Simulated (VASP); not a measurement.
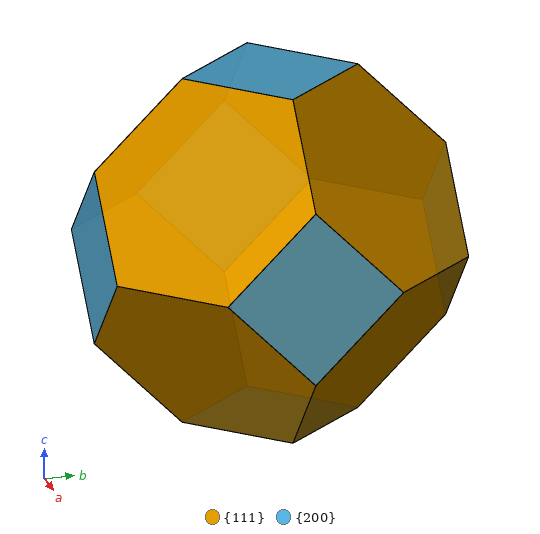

Mg₂Ge, space group Fm-3m (No. 225), a = 6.378 Å, b = 6.378 Å, c = 6.378 Å, α = 90.00°, β = 90.00°, γ = 90.00°. The shape was computed with the Donnay–Harker form of the Bravais–Friedel law: planes with larger spacing d grow more slowly and so show as larger faces; centring, glide planes and screw axes halve or divide d. Origin: an entry of the Crystallography Open Database, as set up for an electronic-structure calculation. Forms under 0.4 % of the area are left out.

> Describe the habit.

It is roughly equant (blocky). Widths along a, b and c stand as 1.00 : 1.00 : 1.00.

> Why is the form written {200} rather than {100}?

The reflection 100 is extinguished by the lattice centring of Fm-3m: equivalent layers repeat every d/2 = 3.189 Å, and the rule uses that shorter spacing.

> How many faces does the whole crystal have, by form?

14 faces: 8 of {111} and 6 of {200}.

> List the forms with their spacings and shares.

```json
{"form": "{111}", "faces": "8", "d (Å)": "3.682", "share of area (%)": "77.6"}
{"form": "{200}", "faces": "6", "d (Å)": "3.189", "share of area (%)": "22.4"}
```

Cost: the PBEsol single point behind this (3 atoms in its input) took 13 s of wall time on one MPI rank of Intel Xeon 6975P-C (Granite Rapids). Command: `mpirun -np 1 vasp_std > vasp.out`. The host was shared, so the time is rough.
